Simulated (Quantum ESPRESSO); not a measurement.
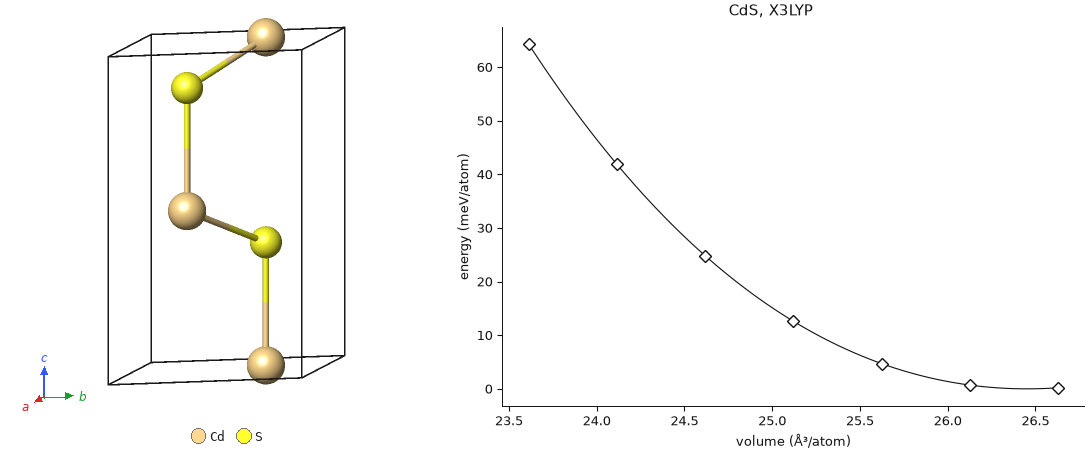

Plotted: energy against volume for CdS, space group P6_3mc (No. 186). The conventional cell is drawn beside the plot.

Starting cell:
```yaml
crystal:
  lattice:
    - [4.15000, 0.00000, 0.00000]
    - [-2.07500, 3.59401, 0.00000]
    - [0.00000, 0.00000, 6.73700]
  atoms:
    - { symbol: Cd, position: [0.66667, 0.33333, 0.50000] }
    - { symbol: Cd, position: [0.33333, 0.66667, 0.00000] }
    - { symbol: S, position: [0.66667, 0.33333, 0.87500] }
    - { symbol: S, position: [0.33333, 0.66667, 0.37500] }
```

Method: plane-wave DFT, no spin polarisation; energies at scaled volumes of the given cell, shape and fractions fixed, counted from the fit's minimum, third-order Birch-Murnaghan fit (Quantum ESPRESSO 7.5). Level: X3LYP.

k mesh 2×2×1; occupations fixed; potentials SG15 PBE 1.2; wave cutoff 952.4 eV; density cutoff 3810 eV; program settings exchange q mesh 2,2,1.

From this curve and the settings, what does the calculation give for the pressure at the same points?

The pressure falls from 0.24 GPa at volume 23.61 Å³/atom to −7.01 GPa at 26.63 Å³/atom, and changes sign near 23.69 Å³/atom.

| volume (Å³/atom) | pressure (GPa) |
| --- | --- |
| 23.61 | 0.24 |
| 24.12 | −1.34 |
| 24.62 | −2.74 |
| 25.12 | −4.00 |
| 25.62 | −5.12 |
| 26.13 | −6.12 |
| 26.63 | −7.01 |

Limits of the calculation: coarse k mesh; coarse mesh for exact exchange; the fit and the printed pressures may not fully agree, or the minimum may lie near the end of the range; potentials made for another functional; the atomic fractions, and in a volume scan the shape, are frozen while scaling, which makes layered, chain and framework solids too stiff.

Timing: the X3LYP equation of state behind this (4 atoms in its input) needed 3 min (wall time) on 2 MPI ranks of Arm Neoverse V2. Command: `OMP_NUM_THREADS=1 mpirun -n 2 pw.x -in pw.in > pw.out`. The host was shared with other jobs, which can slow a run.
